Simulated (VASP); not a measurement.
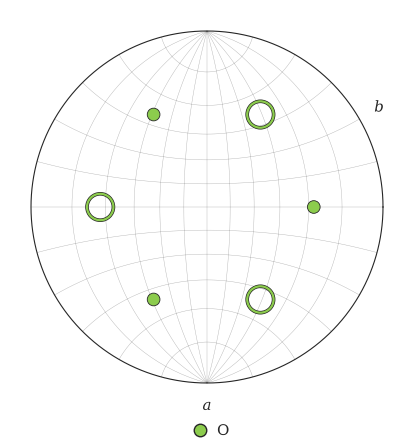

Directions from one cobalt atom at (0, 0, 0) to its bonded neighbours, in stereographic projection down c (filled: above the plane of the page or in it, open: below). Crystal: CoO₂, an entry of the Crystallography Open Database, as set up for an electronic-structure calculation. All values are computed from the atomic coordinates in the standard setting (tolerance 0.002 Å).

Neighbours are counted up to 2.34 Å for O.

```cif
data_structure
_symmetry_space_group_name_H-M 'P 1'
_symmetry_Int_Tables_number 1
_cell_length_a 2.8208
_cell_length_b 2.8208
_cell_length_c 4.2403
_cell_angle_alpha 90.000
_cell_angle_beta 90.000
_cell_angle_gamma 120.000
_cell_volume 29.22
loop_
_atom_site_label
_atom_site_type_symbol
_atom_site_fract_x
_atom_site_fract_y
_atom_site_fract_z
_atom_site_occupancy
Co1 Co 0.00000 0.00000 0.00000 1
O1 O 0.66667 0.33333 0.80000 1
O2 O 0.33333 0.66667 0.20000 1
```

How many neighbours are there, and at what angles?

6: 6 O at 1.84 Å. Angles between bonds: 80° (6×), 100° (6×), 180° (3×).

What is the site's symmetry in the crystal?

Point group -3m (D3d), order 12: one threefold axis, three twofold axes, three mirror planes, an inversion centre. In P-3m1, No. 164 this is Wyckoff position 1a.

Cost: the PBE single point behind this (3 atoms in its input) took 63 s of wall time on one MPI rank of Intel Xeon Platinum 8488C (Sapphire Rapids). Launch command: `mpirun -np 1 vasp_std > vasp.out`. The host was shared, so the time is rough.
